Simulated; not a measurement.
**SnS: a changed input and its effect**

System: SnS (Pnma, 8 atoms in the cell).
Method of run A: DFT, r2SCAN+rVV10, plane waves, PAW, no spin polarisation.

The structure derives from an entry of the Crystallography Open Database. The geometry comes from this level: pbe-d3bj. Text and figures count atoms from 1; the logs count them from 0 in places.

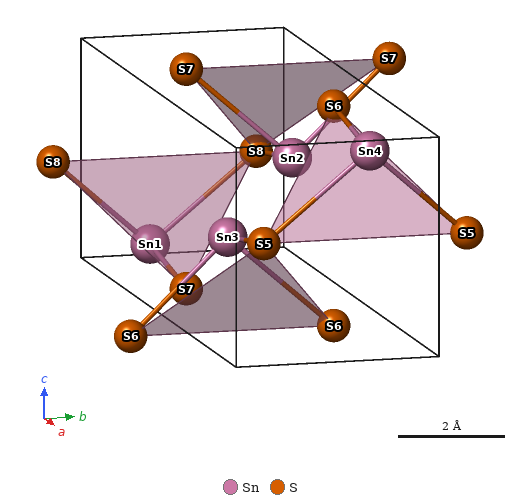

The starting structure (polyhedral view of the cell of the calculation, seen slightly off an axis; polyhedra are completed across the faces of the cell; atoms are numbered from 1 in the order of the input).

### The input, run A
```yaml
crystal:
  lattice:
    - [11.1924200451, 0.0, 0.0]
    - [0.0, 4.0034842498, 0.0]
    - [0.0, 0.0, 4.2553827389]
  atoms:
    - { symbol: Sn, position: [0.1188062245, 0.25, 0.1094060694] }
    - { symbol: Sn, position: [0.3811937755, 0.75, 0.6094060694] }
    - { symbol: Sn, position: [0.6188062245, 0.25, 0.3905939306] }
    - { symbol: Sn, position: [0.8811937755, 0.75, 0.8905939306] }
    - { symbol: S, position: [0.8521793281, 0.25, 0.4775580052] }
    - { symbol: S, position: [0.6478206719, 0.75, 0.9775580052] }
    - { symbol: S, position: [0.3521793281, 0.25, 0.0224419948] }
    - { symbol: S, position: [0.1478206719, 0.75, 0.5224419948] }
kpoints:
  mp_grid: { grid: [2, 6, 6] }
hamiltonian:
  xc: r2scan
  dispersion: rvv10
scf:
  occupations: { method: fermi_dirac, width: 0.02 }
relax:
  f_tol: 0.005
  cell: {}
```

Command:
```bash
dft run input.yaml --threads 4 --pin off --max-ram 7372MiB --backend cpu --events-out ev --progress --plain --runs-dir out
```

Hardware: 4 threads of Intel Xeon (Sapphire Rapids), 64 GiB of memory available, shared host.

### Output, shortened to warnings, some set-up lines, iterations and results (run A)
```
Basis set: ecut = 500 eV, 4841 PW (Γ), exchange–correlation on 384×144×144 points (64 copies of the dense FFT grid, shifted against one another)
Symmetry: 8 space group operations
k-points: 32 of 72
Initial density: superposition of atomic densities (neutral atoms: chi_scale 0, normalization atom), corrected by the library's trained network
[...]
SCF iter   1: F=—  HF=-27771.728964 eV  |F-HF|=—  |Δ(HF+E_count)|=         —  Δρ=5.78e-3  dr2=5.59e-2  dr2_τ=1.63e-2  ethr=1.77e-3  ⟨swp⟩=7.7  Hψ=6468  notcnv=0
SCF iter   2: F=—  HF=-27771.789979 eV  |F-HF|=—  |Δ(HF+E_count)|=   6.10e-2  Δρ=2.82e-3  dr2=1.16e-2  dr2_τ=5.67e-4  ethr=6.99e-5  ⟨swp⟩=3.8  Hψ=3314  notcnv=0  defer=96
SCF iter   3: F=—  HF=-27771.790874 eV  |F-HF|=—  |Δ(HF+E_count)|=   8.95e-4  Δρ=1.21e-3  dr2=1.84e-3  dr2_τ=6.15e-5  ethr=1.44e-5  ⟨swp⟩=3.0  Hψ=2397  notcnv=0  defer=64
SCF iter   4: F=—  HF=-27771.791236 eV  |F-HF|=—  |Δ(HF+E_count)|=   3.62e-4  Δρ=1.16e-4  dr2=2.36e-5  dr2_τ=2.04e-6  ethr=2.31e-6  ⟨swp⟩=2.4  Hψ=2472  notcnv=0  defer=64
SCF iter   5: F=—  HF=-27771.791268 eV  |F-HF|=—  |Δ(HF+E_count)|=   3.20e-5  Δρ=3.68e-5  dr2=2.10e-6  dr2_τ=1.23e-7  ethr=2.95e-8  ⟨swp⟩=2.8  Hψ=2683  notcnv=0  defer=64
[... 75 lines ...]
SCF iter   2: F=—  HF=-27771.840434 eV  |F-HF|=—  |Δ(HF+E_count)|=   5.96e-5  Δρ=1.55e-5  dr2=4.38e-8  dr2_τ=6.59e-8  ethr=2.10e-10  ⟨swp⟩=4.2  Hψ=4111  notcnv=0
SCF iter   3: F=—  HF=-27771.840435 eV  |F-HF|=—  |Δ(HF+E_count)|=   4.40e-7  Δρ=3.80e-6  dr2=2.89e-9  dr2_τ=4.33e-9  ethr=5.47e-11  ⟨swp⟩=2.0  Hψ=2176  notcnv=0
SCF iter   4: F=-27771.840435 eV  HF=-27771.840435 eV  |F-HF|=1.46e-11  |Δ(HF+E_count)|=   2.94e-8  Δρ=3.27e-7  dr2=6.58e-11  dr2_τ=2.51e-11  ethr=1.00e-12  ⟨swp⟩=4.1  …
SCF 9 converged in 4 iterations: F = -27771.840435 eV  dr2 = 6.58e-11
relax step   9: F+E_penalty+E_count = -27771.84043496 eV  Δ(F+E_penalty+E_count) = -6.566e-4 eV  max|allowed force component| = 4.659e-4 eV/Å  Δτ_max = 0.0000 Å  P = +0.003 …
basis re-selected at this cell: Δ(F+E_penalty+E_count) = -6.566e-4 eV, ΔP = +0.002 GPa vs the last step (what re-selecting the basis moved, of the pressure what is left beyond the Pulay correction that the steps carried, after the strain that the cell walked since its last selection, with what the …
SCF converged after 4 iterations
Free energy (F): -27771.840435 eV
Harris-Foulkes:  -27771.840435 eV  (|F-HF|=1.46e-11)
Internal energy: -27771.840435 eV  (E = F + TS)
E sigma→0 (E₀):  -27771.840435 eV
Fermi energy:    8.445506 eV
--- Per-component energies (eV) ---
  E_band       = -471.594724
  E_kinetic    = 1166.294009
  E_local      = -4382.311178  (includes V_loc(G=0)·N_el)
  E_nonlocal   = -19.243362
  E_hartree    = 2486.835668
  E_xc         = -1858.441594
  E_vxc        = -795.727428  (∫ρ·V_xc dr)
  E_paw        = -19063.954888  (= ΣΔE_a)
  E_vpaw       = -1457.878269  (= ΣTr[D̂ρ^β])
  E_aug_tail   = 0.000002  (compensation charges beyond the density's cutoff)
  E_vtau       = 43.599922  (kinetic-family band-sum trace: ∫τ·v_τ [+ j·A + Jᵃ·Aᵃ] dr)
  E_ewald      = -6103.521305
  E_core_change = 2.502212  (= ΣΔE_core)
  E_smearing   = -0.000000  (= −TS)
  E_closure    = 0.000000  (closes the sum)
  Σ components = -27771.840435   (vs F -27771.840435, Δ=0.00e0)
--- Forces (eV/Å), atoms counted from 1 ---
  atom   1  Sn    -0.00025935    -0.00000000    -0.00030642
  atom   2  Sn     0.00025935    -0.00000000    -0.00030642
  atom   3  Sn    -0.00025935     0.00000000     0.00030642
  atom   4  Sn     0.00025935     0.00000000     0.00030642
  atom   5  S      0.00028065    -0.00000000    -0.00046593
  atom   6  S     -0.00028065    -0.00000000    -0.00046593
  atom   7  S      0.00028065     0.00000000     0.00046593
  atom   8  S     -0.00028065     0.00000000     0.00046593
  max |Σ_I F_I| component: 2.17e-19 eV/Å
--- Stress (GPa, compression-positive) ---
        0.002553      -0.000000       0.000000
       -0.000000      -0.001048      -0.000000
        0.000000      -0.000000       0.008540
  P = ⅓ Tr σ = 0.0033 GPa (0.033 kbar)
[...]
```

The input of run B differs as follows (lines with − go, lines with + come):
```diff
-  xc: r2scan
-  dispersion: rvv10
+  xc: pbe
+  dispersion: d4
```

How does run B compare with run A?

The total energies belong to different models, so their difference says nothing on which is more stable or more accurate. The volume per atom goes from 24.63 to 23.87 Å³. The functional changes from r2SCAN to PBE. The SCF takes 23 iterations over all geometry steps against 67. The default cutoff goes from 500 to 420 eV with the change. On the same kind of shared host run B took about 0.12 times as long.

### Output, shortened to warnings, some set-up lines, iterations and results (run B)
```
Basis set: ecut = 420 eV, 3735 PW (Γ), exchange–correlation on 150×54×60 points (8 copies of the dense FFT grid, shifted against one another)
Symmetry: 8 space group operations
k-points: 32 of 72
Initial density: superposition of atomic densities (neutral atoms: chi_scale 0, normalization atom), corrected by the library's trained network
[...]
SCF iter   1: F=—  HF=-27711.664648 eV  |F-HF|=—  |Δ(HF+E_count)|=         —  Δρ=1.53e-3  dr2=5.23e-3  ethr=1.77e-3  ⟨swp⟩=7.6  Hψ=6447  notcnv=0  defer=1
SCF iter   2: F=—  HF=-27711.661638 eV  |F-HF|=—  |Δ(HF+E_count)|=   3.01e-3  Δρ=7.20e-4  dr2=7.26e-4  ethr=6.54e-6  ⟨swp⟩=2.3  Hψ=3256  notcnv=0  defer=95
SCF iter   3: F=—  HF=-27711.661953 eV  |F-HF|=—  |Δ(HF+E_count)|=   3.15e-4  Δρ=3.61e-4  dr2=1.62e-4  ethr=9.08e-7  ⟨swp⟩=3.0  Hψ=2770  notcnv=0  defer=95
SCF iter   4: F=—  HF=-27711.662142 eV  |F-HF|=—  |Δ(HF+E_count)|=   1.89e-4  Δρ=6.84e-5  dr2=7.29e-6  ethr=2.02e-7  ⟨swp⟩=2.0  Hψ=1974  notcnv=0  defer=95
SCF iter   5: F=—  HF=-27711.662065 eV  |F-HF|=—  |Δ(HF+E_count)|=   7.71e-5  Δρ=1.23e-5  dr2=2.53e-7  ethr=9.12e-9  ⟨swp⟩=3.0  Hψ=2718  notcnv=0  defer=95
[... 21 lines ...]
SCF iter   2: F=—  HF=-27711.662160 eV  |F-HF|=—  |Δ(HF+E_count)|=   8.88e-5  Δρ=1.39e-6  dr2=2.14e-9  ethr=9.23e-12  ⟨swp⟩=4.0  Hψ=4453  notcnv=0
SCF iter   3: F=—  HF=-27711.662160 eV  |F-HF|=—  |Δ(HF+E_count)|=   1.30e-9  Δρ=8.95e-7  dr2=7.25e-10  ethr=2.67e-12  ⟨swp⟩=2.0  Hψ=2801  notcnv=0
SCF iter   4: F=-27711.662160 eV  HF=-27711.662160 eV  |F-HF|=4.00e-11  |Δ(HF+E_count)|=   1.85e-9  Δρ=1.14e-7  dr2=1.50e-11  ethr=1.00e-12  ⟨swp⟩=4.0  Hψ=6618  notcnv=0
SCF 4 converged in 4 iterations: F = -27711.662160 eV  dr2 = 1.50e-11
relax step   4: F+E_penalty+E_count = -27711.66215961 eV  Δ(F+E_penalty+E_count) = -6.215e-5 eV  max|allowed force component| = 2.676e-3 eV/Å  Δτ_max = 0.0000 Å  P = -0.003 …
basis re-selected at this cell: Δ(F+E_penalty+E_count) = -6.215e-5 eV, ΔP = +0.000 GPa vs the last step (what re-selecting the basis moved, of the pressure what is left beyond the Pulay correction that the steps carried, after the strain that the cell walked since its last selection, with what the …
dispersion: the relaxed geometry stands within reach of a switch of an atom's C6, across which e_disp changes (each atom's share, over what another start of this relaxation can change, counted as every distance, since the cell relaxes too: site 0 (Sn), some 0.04 eV, crossed with farther neighbours; …
SCF converged after 4 iterations
Free energy (F): -27711.662160 eV
Harris-Foulkes:  -27711.662160 eV  (|F-HF|=4.00e-11)
Internal energy: -27711.662160 eV  (E = F + TS)
E sigma→0 (E₀):  -27711.662160 eV
Fermi energy:    8.837641 eV
--- Per-component energies (eV) ---
  E_band       = -390.884680
  E_kinetic    = 1169.267674
  E_local      = -4234.734834  (includes V_loc(G=0)·N_el)
  E_nonlocal   = -16.254998
  E_hartree    = 2425.558463
  E_xc         = -1921.659574
  E_vxc        = -736.469966  (∫ρ·V_xc dr)
  E_paw        = -18936.133686  (= ΣΔE_a)
  E_vpaw       = -1423.809650  (= ΣTr[D̂ρ^β])
  E_aug_tail   = 0.000005  (compensation charges beyond the density's cutoff)
  E_ewald      = -6194.678148
  E_disp       = -3.027059  (pairwise vdW)
  E_smearing   = -0.000000  (= −TS)
  E_closure    = 0.000000  (closes the sum)
  Σ components = -27711.662160   (vs F -27711.662160, Δ=0.00e0)
--- Forces (eV/Å), atoms counted from 1 ---
  atom   1  Sn     0.00030150     0.00000000     0.00267625
  atom   2  Sn    -0.00030150     0.00000000     0.00267625
  atom   3  Sn     0.00030150     0.00000000    -0.00267625
  atom   4  Sn    -0.00030150     0.00000000    -0.00267625
  atom   5  S     -0.00049445     0.00000000     0.00207221
[...]
```

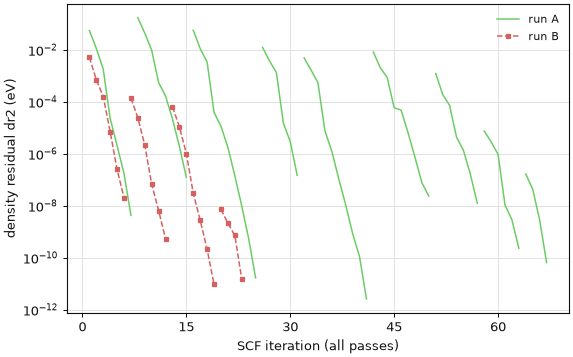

Convergence of the two runs: density residual dr2 against the SCF iteration. A break in a curve parts two SCF passes. Run A takes 67 iterations in all, and run B takes 23.

### The two runs side by side

```csv
quantity,run A,run B
outcome,converged,converged
free energy per atom (eV),−3471.4801,−3463.9578
pressure (GPa),0.00,0.00
volume per atom (Å³),24.63,23.87
largest force (eV/Å),0.001,0.003
SCF iterations,67,23
irreducible k-points,32,32
wall time (shared host),1.7 min,12 s
```
